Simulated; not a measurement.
**Run report: N, band-structure calculation**

N (P6₃/mmc, 4 atoms in the cell), computed with DFT, r2SCAN, plane waves, PAW, no spin polarisation.

The structure derives from a Materials Project entry. The geometry comes from this level: r2scan-rvv10 (a point of a series of strains). It belongs to a series of runs on one base structure; here: epitaxial_xy strain +1.9%. Figures and captions count atoms from 1; the log counts them from 0 in places.

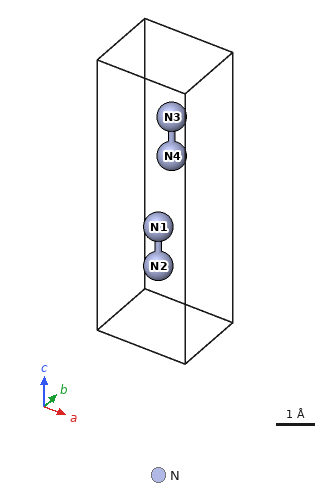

Fig. 1: The structure as given in the input (ball-and-stick view of the cell of the calculation, seen slightly off an axis; atoms are numbered from 1 in the order of the input). Near neighbours in the crystal (not all of them lie inside the picture): N has 1 N at 1.09 Å.

### Summary

| quantity | value |
| --- | --- |
| outcome | converged |
| space group (tolerance 0.01 Å) | P6₃/mmc (194) |
| electrons treated | 20 |
| free energy | −1539.2677 eV |
| Fermi energy | −5.850 eV |
| gap on the k-point mesh | 7.78 eV |
| pressure | 0.21 GPa |
| largest force (length of the vector) | 0.063 eV/Å |
| hardware | 4 threads of Intel Xeon @ 2.70GHz, 189 GiB of memory available, shared host |
| wall time | 5 s (CPU time 16 s) |
| peak memory | 0.6 GiB |

### Input file
```yaml
crystal:
  lattice:
    - [3.6466583217, 0.0, 0.0]
    - [-1.8233291608, 3.1580987455, 0.0]
    - [0.0, 0.0, 7.5708304627]
  atoms:
    - { symbol: "N", position: [0.3333333333, 0.6666666667, 0.3222423022] }
    - { symbol: "N", position: [0.3333333333, 0.6666666667, 0.1777576978] }
    - { symbol: "N", position: [0.6666666667, 0.3333333333, 0.8222423022] }
    - { symbol: "N", position: [0.6666666667, 0.3333333333, 0.6777576978] }
kpoints:
  mp_grid: { grid: [12, 12, 4] }
  band_path:
    path:
      - [0.0, 0.0, 0.0]
      - [0.5, 0.0, 0.0]
      - [0.3333333333, 0.3333333333, 0.0]
      - [0.0, 0.0, 0.5]
      - [0.5, 0.0, 0.5]
      - [0.3333333333, 0.3333333333, 0.5]
      - [-0.135417, 0.28125, 0.0]
      - [0.0, 0.5, 0.0]
    npoints: 1
hamiltonian:
  xc: r2scan
scf:
  occupations: { method: fixed }
  n_extra_bands: 5
output:
  forces: true
  stress: true
  eigenvalues: true
  write_density: true
  write_potential: true
  elf: true
  volumetric_format: npy
```

Launch command:
```bash
dft run input.yaml --threads 4 --pin off --max-ram 4608MiB --backend cpu --events-out ev --progress --plain --runs-dir out
```

### Log
```
scf.n_extra_bands = 5 over 10 filled bands (N_el = 20.0): the run solves 15 bands
Engine: dft, x86_64-unknown-linux-gnu
Pseudopotentials: kind: paw
Pseudopotential: N, paw, valence charge 5, recommended cutoff 500 eV (meta_gga), N.paw
Functional definition: r2SCAN
  parameter k0 = 0.174
  parameter k1 = 0.065
  parameter a1 = 4.9479
  exchange = r2scan_x(k0 = k0, k1 = k1, a1 = a1)
  correlation = r2scan_c
Crystal: 4 atoms, lattice volume = 87.190 Å³
Basis set: ecut = 500 eV, 2235 PW (Γ), exchange–correlation on 108×108×240 points (64 copies of the dense FFT grid, shifted against one another)
Bands: 15, of which v1, the nominal top of the filled ones, is band 10 counted from 1 (9 counted from 0)
Symmetry: 24 space group operations
Space group: P63/mmc (ITA 194), of the structure as read, at distance tolerance 4.4e-5 Å
k-points: 57 of 576
Non-local potential: N, projectors of the file, l = 0: 2, l = 1: 2, l = 2: 1
PAW form: soft (Blöchl's): semilocal exchange-correlation on the pseudo side does not see the compensation charge
PAW frozen core: N, regenerated for the run's functional (the file was generated under x = pbe(κ = 0.804, μ = 0.2195149727645171), c = pbe(β = 0.06672455060314922))
PAW one-centre angular grid: N, 302 points (default); XC on 160 Gauss nodes
Initial density: superposition of atomic densities (neutral atoms: chi_scale 0, normalization atom), corrected by the library's trained network
Initial wavefunctions: pseudopotential atomic-orbital guess
Functional: x = r2scan, c = r2scan; τ floored in thin density (d = 2e-4 eV/Å³)
SCF iter   1: F=—  HF=-1539.232584 eV  |F-HF|=—  |Δ(HF+E_count)|=         —  Δρ=8.32e-3  dr2=3.27e-2  dr2_τ=8.89e-1  ethr=1.77e-3  ⟨swp⟩=3.7  Hψ=3977  notcnv=0  defer=57
preconditioner: auto → none  [insulator: Δε(μ)=7.735 eV  Ē_g=14.968 eV  n_scr=10 (ndim 8)  ℏωp=17.8 eV  f_vac=0.277  ε∞_Penn≈2.4]
SCF iter   2: F=—  HF=-1539.266985 eV  |F-HF|=—  |Δ(HF+E_count)|=   3.44e-2  Δρ=3.48e-3  dr2=3.16e-3  dr2_τ=9.69e-4  ethr=1.64e-4  ⟨swp⟩=2.0  Hψ=1896  notcnv=0  defer=156
SCF iter   3: F=—  HF=-1539.267677 eV  |F-HF|=—  |Δ(HF+E_count)|=   6.92e-4  Δρ=8.29e-4  dr2=1.74e-4  dr2_τ=3.95e-5  ethr=1.58e-5  ⟨swp⟩=2.0  Hψ=1372  notcnv=0  defer=167
SCF iter   4: F=—  HF=-1539.267645 eV  |F-HF|=—  |Δ(HF+E_count)|=   3.17e-5  Δρ=1.18e-4  dr2=4.24e-6  dr2_τ=1.48e-6  ethr=8.72e-7  ⟨swp⟩=2.2  Hψ=1388  notcnv=0  defer=167
SCF iter   5: F=—  HF=-1539.267651 eV  |F-HF|=—  |Δ(HF+E_count)|=   5.37e-6  Δρ=1.87e-5  dr2=7.94e-8  dr2_τ=1.20e-8  ethr=2.12e-8  ⟨swp⟩=2.0  Hψ=1254  notcnv=0  defer=57
SCF iter   6: F=-1539.267651 eV  HF=-1539.267651 eV  |F-HF|=9.10e-10  |Δ(HF+E_count)|=   1.78e-7  Δρ=2.18e-6  dr2=1.44e-9  dr2_τ=3.87e-10  ethr=3.97e-10  ⟨swp⟩=11.5  Hψ=6703  notcnv=0
SCF 1 converged in 6 iterations: F = -1539.267651 eV  dr2 = 1.44e-9
  greatest PAW one-centre occupation: 0.862 electrons in one spin orbital (limit 2), on the N atom at site 3 (counted from 0), in its partial waves of l = 0
```

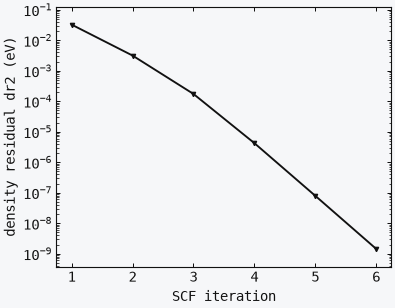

Fig. 2: Convergence of the self-consistent field: density residual dr2 against the SCF iteration. The residual falls at every step.

```
NSCF: frozen V_eff on 8 k-points
SCF converged after 6 iterations
Free energy (F): -1539.267651 eV
Harris-Foulkes:  -1539.267651 eV  (|F-HF|=9.10e-10)
Internal energy: -1539.267651 eV  (E = F + TS)
E sigma→0 (E₀):  -1539.267651 eV
Fermi energy:    -5.850080 eV
--- Per-component energies (eV) ---
  E_band       = -224.501748
  E_kinetic    = 502.876436
  E_local      = -1476.684056  (includes V_loc(G=0)·N_el)
  E_nonlocal   = 190.434066
  E_hartree    = 470.960490
  E_xc         = -227.447102
  E_vxc        = -326.942128  (∫ρ·V_xc dr)
  E_paw        = -515.913230  (= ΣΔE_a)
  E_vpaw       = -78.943479  (= ΣTr[D̂ρ^β])
  E_aug_tail   = 0.000070  (compensation charges beyond the density's cutoff)
  E_vtau       = 22.837430  (kinetic-family band-sum trace: ∫τ·v_τ [+ j·A + Jᵃ·Aᵃ] dr)
  E_ewald      = -483.376067
  E_core_change = -0.118258  (= ΣΔE_core)
  E_smearing   = -0.000000  (= −TS)
  E_closure    = 0.000000  (closes the sum)
  Σ components = -1539.267651   (vs F -1539.267651, Δ=0.00e0)
--- Forces (eV/Å), atoms counted from 1 ---
  atom   1  N      0.00000000    -0.00000000    -0.06303012
  atom   2  N      0.00000000     0.00000000     0.06303012
  atom   3  N      0.00000000    -0.00000000    -0.06303012
  atom   4  N      0.00000000     0.00000000     0.06303012
  max |Σ_I F_I| component: 1.39e-17 eV/Å
--- Stress (GPa, compression-positive) ---
        0.264056       0.000000      -0.000000
       -0.000000       0.264056      -0.000000
       -0.000000      -0.000000       0.107616
  P = ⅓ Tr σ = 0.2119 GPa (2.119 kbar)
--- Band table (eV; the first three rows and the last of 57) ---
  k-point 0: bands = ["-25.2417", "-25.2206", "-10.2422", "-9.4904", "-7.2116", "-7.2116", "-7.1591", "-7.1591", "-6.9897", "-5.8775", "3.2557", "3.2557", "3.5410", "3.5410", "6.0011"]
  k-point 1: bands = ["-25.2386", "-25.2237", "-10.1550", "-9.6339", "-7.2040", "-7.2040", "-7.1669", "-7.1669", "-6.7961", "-6.0202", "3.2962", "3.2962", "3.4979", "3.4979", "6.0136"]
  k-point 2: bands = ["-25.2311", "-25.2311", "-9.9202", "-9.9202", "-7.1855", "-7.1855", "-7.1855", "-7.1855", "-6.3850", "-6.3850", "3.3957", "3.3957", "3.3957", "3.3957", "6.0845"]
  k-point 56: bands = ["-25.1639", "-25.1639", "-9.6534", "-9.6534", "-7.6808", "-7.6808", "-7.6629", "-7.6629", "-6.0808", "-6.0808", "2.5705", "2.5705", "2.6691", "2.6691", "9.0084"]
```

### File bands.tsv
```
# k_distance	band_0	band_1	band_2	band_3	band_4	band_5	band_6	band_7	band_8	band_9	band_10	band_11	band_12	band_13	band_14
# fermi_ev = -5.850080
# lock_threshold_ev = 1e-6
# [0, 0, 0] at k_distance = 0.000000
# [0.5, 0, 0] at k_distance = 0.994773
# [0.3333333333, 0.3333333333, 0] at k_distance = 1.569106
# [0, 0, 0.5] at k_distance = 2.790427
# [0.5, 0, 0.5] at k_distance = 3.785200
# [0.3333333333, 0.3333333333, 0.5] at k_distance = 4.359533
# [-0.135417, 0.28125, 0] at k_distance = 5.431592
# [0, 0.5, 0] at k_distance = 6.047426
# levels_relative_to = fermi_ev
# free_energy_ev = -1539.267651
# largest_residual_norms_ev = 8.604e-4 7.563e-4 3.092e-4 2.861e-4 1.215e-3 1.118e-3 9.732e-4 9.039e-4 9.378e-4 8.856e-4 1.174e-3 1.056e-3 1.314e-3 1.366e-3 2.202e-3
0.000000	-19.391598	-19.370504	-4.392080	-3.640294	-1.361499	-1.361499	-1.308998	-1.308998	-1.139573	-0.027404	9.105823	9.105823	9.391065	9.391065	11.851183
0.994773	-19.324506	-19.318023	-3.936718	-3.702905	-2.110273	-2.023664	-1.537512	-1.435965	-0.411420	-0.068555	7.782524	8.444519	8.735676	9.344047	13.726805
1.569106	-19.313766	-19.313766	-3.794363	-3.794363	-1.906893	-1.850245	-1.850245	-1.751465	-0.194142	-0.194142	7.927174	8.484985	8.484985	9.009073	13.883109
2.790427	-19.381038	-19.381038	-4.070122	-4.070122	-1.335394	-1.335394	-1.335394	-1.335394	-0.534968	-0.534968	9.245814	9.245814	9.245814	9.245814	11.934559
3.785200	-19.321312	-19.321312	-3.834465	-3.834465	-2.033337	-2.033337	-1.487390	-1.487390	-0.268211	-0.268211	8.126447	8.126447	9.029911	9.029911	14.487289
4.359533	-19.313817	-19.313817	-3.803340	-3.803340	-1.830684	-1.830684	-1.812869	-1.812869	-0.230759	-0.230759	8.420568	8.420568	8.519228	8.519228	14.858477
5.431592	-19.360232	-19.344496	-4.209180	-3.637579	-1.795664	-1.686027	-1.458578	-1.399061	-0.703212	-0.000377	8.549623	8.661751	9.038166	9.330877	12.585120
6.047426	-19.324506	-19.318023	-3.936718	-3.702905	-2.110273	-2.023664	-1.537512	-1.435965	-0.411420	-0.068555	7.782524	8.444519	8.735676	9.344047	13.726805
```

### File rho_z.tsv
```
# z_ang	rho[e/angstrom^3]
# format = dft-planar-average/11
# lattice	3.646658322	-0.000000000	0.000000000
# lattice	-1.823329161	3.158098746	0.000000000
# lattice	0.000000000	0.000000000	7.570830463
# sites	4
# site	7	0.000000000	2.105399164	2.439641838
# site	7	0.000000000	2.105399164	1.345773393
# site	7	1.823329161	1.052699582	6.225057069
# site	7	1.823329161	1.052699582	5.131188625
0.000000	1.989501e-2
0.126181	2.229396e-2
0.252361	3.000391e-2
0.378542	4.457016e-2
0.504722	6.886477e-2
0.630903	1.067665e-1
0.757083	1.621325e-1
0.883264	2.349682e-1
1.009444	3.104316e-1
1.135625	3.591824e-1
1.261805	3.720091e-1
1.387986	3.757514e-1
1.514166	3.862021e-1
1.640347	3.890223e-1
1.766527	3.807987e-1
1.892708	3.756707e-1
2.018888	3.807987e-1
2.145069	3.890223e-1
2.271249	3.862021e-1
2.397430	3.757514e-1
2.523610	3.720091e-1
2.649791	3.591824e-1
2.775971	3.104316e-1
2.902152	2.349682e-1
3.028332	1.621325e-1
3.154513	1.067665e-1
3.280693	6.886477e-2
3.406874	4.457016e-2
3.533054	3.000391e-2
3.659235	2.229396e-2
3.785415	1.989501e-2
3.911596	2.229396e-2
4.037776	3.000391e-2
4.163957	4.457016e-2
4.290137	6.886477e-2
4.416318	1.067665e-1
4.542498	1.621325e-1
4.668679	2.349682e-1
4.794859	3.104316e-1
4.921040	3.591824e-1
5.047220	3.720091e-1
5.173401	3.757514e-1
5.299581	3.862021e-1
5.425762	3.890223e-1
5.551942	3.807987e-1
5.678123	3.756707e-1
5.804303	3.807987e-1
5.930484	3.890223e-1
6.056664	3.862021e-1
6.182845	3.757514e-1
6.309025	3.720091e-1
6.435206	3.591824e-1
6.561386	3.104316e-1
6.687567	2.349682e-1
6.813747	1.621325e-1
6.939928	1.067665e-1
7.066108	6.886477e-2
7.192289	4.457016e-2
7.318469	3.000391e-2
7.444650	2.229396e-2
```

### File v_z.tsv
```
# z_ang	v_es[eV]	v_tot[eV]
# format = dft-planar-average/11
# xc	r2scan
# density_cutoff_ev	2000
# datasets	N=:simpson_from_first_knot:soft:shift=0
# lattice	3.646658322	-0.000000000	0.000000000
# lattice	-1.823329161	3.158098746	0.000000000
# lattice	0.000000000	0.000000000	7.570830463
# sites	4
# site	7	0.000000000	2.105399164	2.439641838
# site	7	0.000000000	2.105399164	1.345773393
# site	7	1.823329161	1.052699582	6.225057069
# site	7	1.823329161	1.052699582	5.131188625
0.000000	4.749311e0	1.631104e0
0.126181	4.718765e0	1.283441e0
0.252361	4.625625e0	5.779840e-1
0.378542	4.440876e0	-1.532490e-1
0.504722	4.148433e0	-1.021722e0
0.630903	3.603431e0	-2.247372e0
0.757083	2.539370e0	-4.007542e0
0.883264	1.012054e0	-6.189815e0
1.009444	-6.955247e-1	-8.457008e0
1.135625	-2.239066e0	-1.032302e1
1.261805	-3.280849e0	-1.147025e1
1.387986	-3.590693e0	-1.184724e1
1.514166	-3.145977e0	-1.145972e1
1.640347	-2.144620e0	-1.053568e1
1.766527	-1.152574e0	-9.597967e0
1.892708	-7.655264e-1	-9.205827e0
2.018888	-1.152574e0	-9.597967e0
2.145069	-2.144620e0	-1.053568e1
2.271249	-3.145977e0	-1.145972e1
2.397430	-3.590693e0	-1.184724e1
2.523610	-3.280849e0	-1.147025e1
2.649791	-2.239066e0	-1.032302e1
2.775971	-6.955247e-1	-8.457008e0
2.902152	1.012054e0	-6.189815e0
3.028332	2.539370e0	-4.007542e0
3.154513	3.603431e0	-2.247372e0
3.280693	4.148433e0	-1.021722e0
3.406874	4.440876e0	-1.532490e-1
3.533054	4.625625e0	5.779840e-1
3.659235	4.718765e0	1.283441e0
3.785415	4.749311e0	1.631104e0
3.911596	4.718765e0	1.283441e0
4.037776	4.625625e0	5.779840e-1
4.163957	4.440876e0	-1.532490e-1
4.290137	4.148433e0	-1.021722e0
4.416318	3.603431e0	-2.247372e0
4.542498	2.539370e0	-4.007542e0
4.668679	1.012054e0	-6.189815e0
4.794859	-6.955247e-1	-8.457008e0
4.921040	-2.239066e0	-1.032302e1
5.047220	-3.280849e0	-1.147025e1
5.173401	-3.590693e0	-1.184724e1
5.299581	-3.145977e0	-1.145972e1
5.425762	-2.144620e0	-1.053568e1
5.551942	-1.152574e0	-9.597967e0
5.678123	-7.655264e-1	-9.205827e0
5.804303	-1.152574e0	-9.597967e0
5.930484	-2.144620e0	-1.053568e1
6.056664	-3.145977e0	-1.145972e1
6.182845	-3.590693e0	-1.184724e1
6.309025	-3.280849e0	-1.147025e1
6.435206	-2.239066e0	-1.032302e1
6.561386	-6.955247e-1	-8.457008e0
6.687567	1.012054e0	-6.189815e0
6.813747	2.539370e0	-4.007542e0
6.939928	3.603431e0	-2.247372e0
7.066108	4.148433e0	-1.021722e0
7.192289	4.440876e0	-1.532490e-1
7.318469	4.625625e0	5.779840e-1
7.444650	4.718765e0	1.283441e0
```

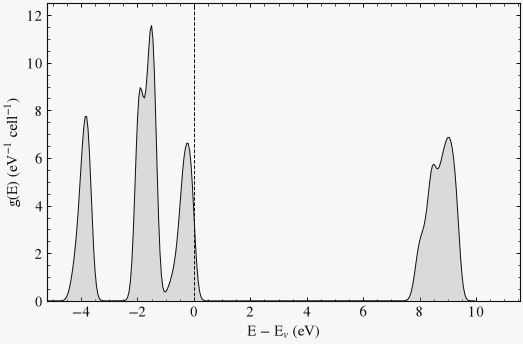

Fig. 3: Density of states (the curve is built from the levels of the k mesh with Gaussians 0.3 eV wide, which also blur the band edges), with energies from the valence-band top. There is a gap of 7.78 eV on the k-point mesh. Small ripples come from the finite k-point mesh.

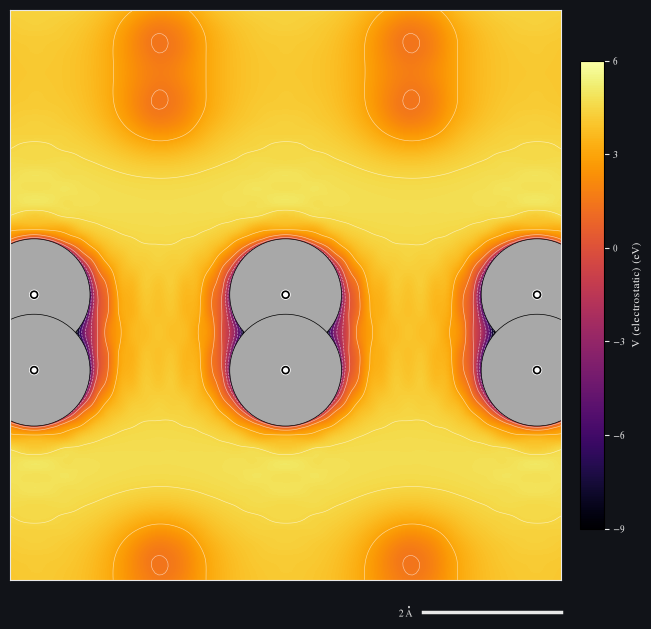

Fig. 4: Electrostatic potential energy of an electron on the (010) plane of the conventional cell. Circles mark the nuclei in the plane (N). Grey discs, where drawn, cover atomic cores. The section cuts through N sites. Outside the cores the potential energy rises away from the atoms and is highest about 1.4 Å from the nearest atoms; outside the discs it spans about 14 eV, and its zero is arbitrary. The fields are those of the smooth PAW valence density.

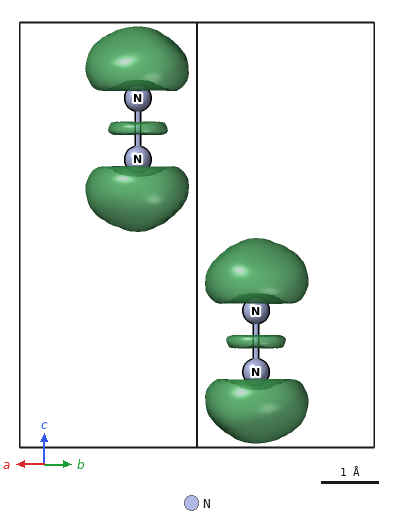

Fig. 5: Isosurface of the ELF at 0.8 (green), seen along [110]. Only the valence region is drawn (cores and ρ < 0.01 e/Å³ removed). Sticks mark near contacts. The outline is the cell set on symmetry axes. Values along some short contacts: N–N (1.09 Å): the ELF peaks at about 0.85 between the atoms (inside overlapping PAW spheres, so only a guide) (a multiple bond by its length, whose ELF region spreads away from the axis).
